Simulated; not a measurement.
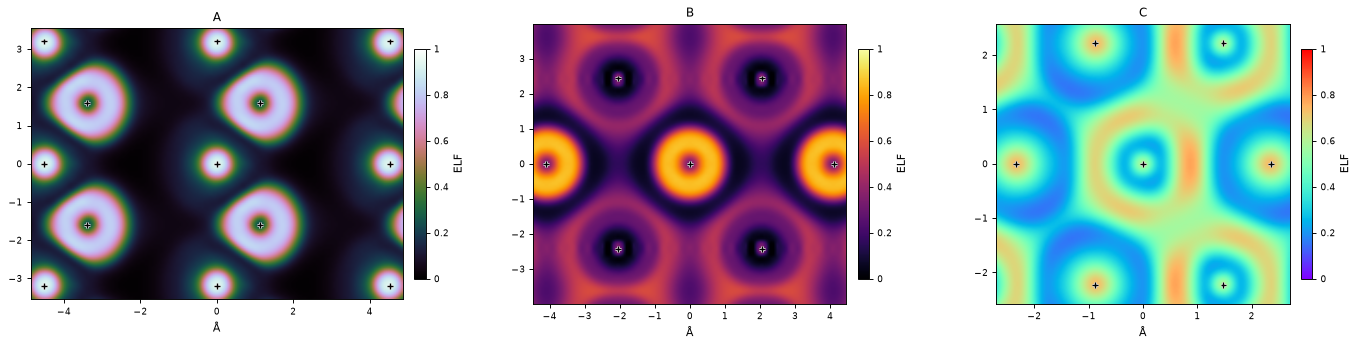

The ELF of 3 systems, each on a plane through atoms (crosses mark nuclei in the plane).

Theory: DFT, PBE, PAW with the program's default frozen-core files, scalar-relativistic.

System 1: SiNi, the (110) plane of the conventional cell. Space group Pmmn; the program warned that a starting moment wasn't kept; spin-polarised, but the moments vanished.

System 2: YGa₂, the (110) plane of the conventional cell. Space group P6/mmm; computed without spin polarisation.

```
CELL_PARAMETERS angstrom
4.21100 0.00000 0.00000
-2.10550 3.64683 0.00000
0.00000 0.00000 4.11200
ATOMIC_POSITIONS crystal
Y 0.00000 0.00000 0.00000
Ga 0.33333 0.66667 0.50000
Ga 0.66667 0.33333 0.50000
```

System 3: CuO, the (011) plane of the conventional cell. Space group F-43m; computed without spin polarisation.

**Which map belongs to which system?**

Panel A is system 3, CuO: the plane holds Cu and O. Cu–O (1.96 Å): the ELF peaks at about 0.85 in the valence shell of O, 0.6 Å from its nucleus, and is about 0.20 at the midpoint; no localised pair shows between them. Panel B is system 2, YGa₂: the plane holds Y and Ga. Y–Ga (3.18 Å): the ELF is about 0.25 at the midpoint and 0.10 at its lowest between the atoms (no shared electron pair shows on this line). Panel C is system 1, SiNi: the plane holds Si and Ni. Si–Ni (2.36 Å): the ELF peaks at about 0.80 in the valence shell of Si, 0.9 Å from its nucleus, and is about 0.50 at the midpoint.

Run times: 3 timed runs behind this (inputs of 2 to 4 atoms) took 22 s to 1.8 min of wall time each, on one thread of various AMD EPYC and Intel Xeon processors. Launch command of the longest: `dft run input.yaml --threads 1 --pin off --max-ram 6144MiB --backend cpu --events-out ev --progress --plain --runs-dir out`. The hosts were shared with other jobs. The program was a development build.
